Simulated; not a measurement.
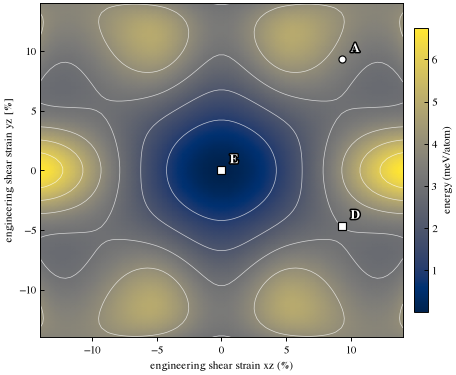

WS2 (P6_3/mmc, No. 194; 6 atoms in the cell). 
- The energy is mapped over two homogeneous strains (x along [1 0 0], y along [1 2 0], z along [0 0 1] of the conventional cell).
- Coordinates scanned: (1) engineering shear strain xz; (2) engineering shear strain yz.
- Relaxed at each point: the atoms inside the fixed cell.
- Grid: 7 × 7 points; 16 points were computed and 33 follow by symmetry.
- Points are written as (first, second).
- Energies: meV/atom, counted from the lowest grid point.
- Computed with DFT PBEsol, scalar-relativistic, plane waves, PAW. Settings: cutoff 420 eV, k-mesh 12×12×2 in the order of the run's cell vectors, gaussian smearing 0.05 eV, no spin polarisation.

In the figure: a smooth colour map with a few white contour lines, lettered points. Between grid points the surface is interpolated.

### Rank the lettered points by energy, lowest first.

E (0.00 meV/atom), D (3.01 meV/atom), A (3.57 meV/atom).

### Which space group has the cell at each letter?

A: P-1; D: P-1; E: P6_3/mmc.

### What kind of point is each of A, D, E: minimum, saddle, maximum or slope?

A: on a slope; D: saddle point; E: minimum. (In these two coordinates alone; a stationary point may lie a little off the grid point.)

PAW datasets: the set soft_1.

Timing: the run behind this (6 atoms in its input) needed 48 min (wall time) on 2 threads of Arm Neoverse N1. Command: `dft run input.yaml --threads 2 --pin off --max-ram 4096MiB --backend cpu --events-out ev --progress --plain --runs-dir out`. The host was shared with other jobs. The program was a development build.
